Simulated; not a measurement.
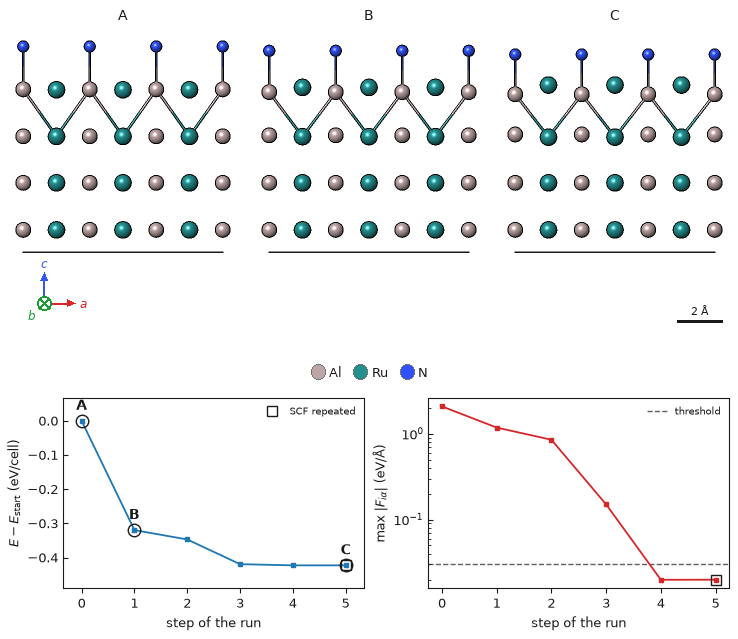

Frames of a constrained relaxation of a slab of composition Al₄Ru₄N (cut from the Pm-3m phase), marked on the history of the run. The picture is a ball-and-stick view of the 3 × 1 repeat of the cell, outlined in the plane, without the vacuum, seen along the b axis.

Case: N put at a top Al site. The slab is the (1 1 0) face of AlRu with N on it. 4 atoms are held fixed.

Computed with DFT PBEsol, scalar-relativistic, plane waves, PAW.

Input file:
```yaml
crystal:
  lattice:
    - [2.9764078218, 0.0, 0.0]
    - [0.0, 4.2092763087, 0.0]
    - [0.0, 0.0, 25.313914463]
  atoms:
    - { symbol: Al, position: [0.0, 0.5, 0.3357837056] }
    - { symbol: Ru, position: [0.5, 0.0, 0.3357837056] }
    - { symbol: Al, position: [0.0, 0.0, 0.4189252583] }
    - { symbol: Ru, position: [0.5, 0.5, 0.4189252583] }
    - { symbol: Al, position: [0.0, 0.5, 0.5012355813] }
    - { symbol: Ru, position: [0.5, 0.0, 0.5010668877] }
    - { symbol: Al, position: [0.0, 0.0, 0.5842351086] }
    - { symbol: Ru, position: [0.5, 0.5, 0.5835054401] }
    - { symbol: "N", position: [0.0, 0.0, 0.6600827221] }
basis:
  ecutwfc: 420
kpoints:
  mp_grid: { grid: [10, 7, 1] }
hamiltonian:
  xc: pbesol
scf:
  occupations: { method: gaussian, width: 0.1 }
output:
  forces: true
  eigenvalues: true
  write_density: true
  write_potential: true
  elf: true
  volumetric_format: npy
relax:
  adjacent_minimum: "off"
  f_tol: 0.03
  max_steps: 70
  constraints: [{ sites: [0, 1, 2, 3] }]
efield:
  axis: 3
  dipole_correction: true
  ramp_width: 0.04
```

Launched with:
```bash
dft run input.yaml --threads 2 --pin off --max-ram 5120MiB --backend cpu --events-out ev --progress --plain --runs-dir out
```

**What happens along the run?**

After 4 accepted moves (5 points after the start) the energy has fallen by 0.423 eV per cell of the calculation. The largest force component left free by the constraints goes from 2.1 to 0.02 eV/Å. 1 step only repeated the SCF at the same geometry. The atom that moves furthest is N9 (0.36 Å along the normal (−c)). Largest moves by element: N 0.36 Å, Al 0.22 Å, Ru 0.21 Å. The cell doesn't change. Among the contacts that change: Ru6–Al7 2.578 → 2.429 Å, Al7–N9 1.920 → 1.781 Å, Al5–Ru8 2.560 → 2.666 Å, Ru4–Al5 2.560 → 2.628 Å. Among the angles between lasting bonds that change: Al7–Ru6–Al7 70.5° → 75.6°, Ru6–Al7–Ru6 70.5° → 75.6°, Ru6–Al7–N9 144.7° → 142.2°. From step 0 to 1: N9 moves most (0.19 Å), energy −0.320 eV per cell of the calculation. From step 1 to 5: N9 moves most (0.16 Å), energy −0.103 eV per cell of the calculation.

```
step  E − E(0), meV/atom  largest force component, eV/Å                         note
   0                0.00                         2.0772                             
   1              -35.51                         1.1777                             
   2              -38.55                         0.8498                             
   3              -46.58                         0.1499                             
   4              -46.97                         0.0198                             
   5              -46.97                         0.0199  same geometry, SCF repeated
```

Limits of the set-up: the cell has an odd number of electrons but was run without spin polarisation; the periodic images lie only 3.0 Å apart, so the values are limited by the cell's size.

The PBEsol relaxation behind this (9 atoms in its input) took 2.5 min of wall time on 2 threads of Intel Xeon Platinum 8259CL (Skylake/Cascade Lake), with a peak memory of 0.72 GiB. The host was shared, and the program was a development build.
